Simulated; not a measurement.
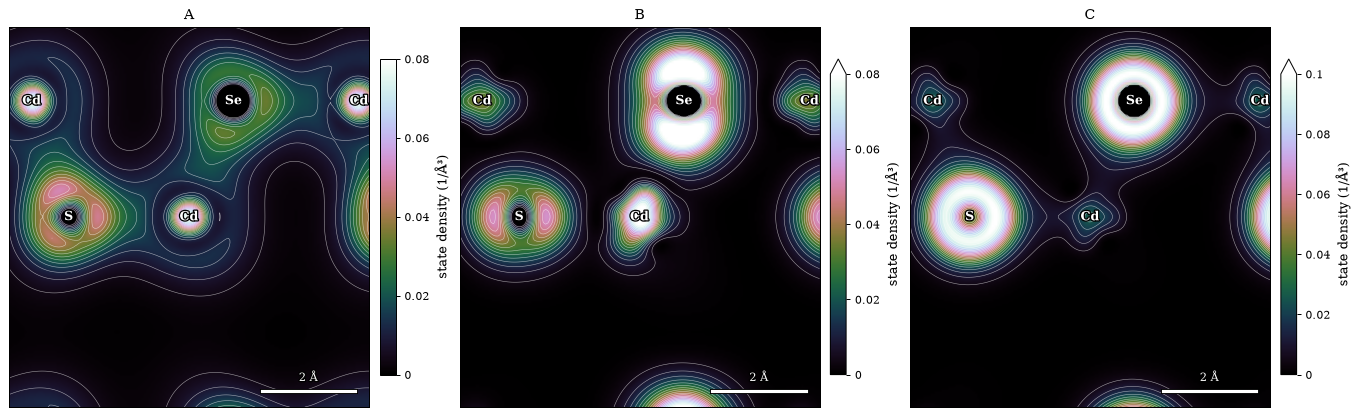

Cd2SeS: densities of the states in three energy windows, on the (110) plane of the conventional cell.

Space group P3m1; the calculation finds a residual pressure of about −3 GPa at this fixed cell. The cell comes from a database of computed structures, not from a measurement.

Method: DFT PBEsol, scalar-relativistic, plane waves, PAW.

In a PAW calculation such maps are meaningful between the atoms, not at the nuclei.

**Match the panels to the energy ranges (zero at the valence-band maximum): −12.3 to −11.7 eV, −4.2 to −2.8 eV and −0.6 to 0.0 eV.**

Panel A: −4.2 to −2.8 eV, the lower third of the upper valence band, mainly S 3p (35 %), Cd 5s (30 %) and Se 4p (30 %).
Panel B: −0.6 to 0.0 eV, the top of the valence band, mainly Se 4p (70 %) and S 3p (25 %).
Panel C: −12.3 to −11.7 eV, a separate group of bands, mainly Se 4s (45 %) and S 3s (45 %).
The characters are Löwdin shares on a minimal set of atomic orbitals.

Run time: 24 s on 1 thread of Arm Neoverse N1, on a shared host, peak memory 0.41 GiB.
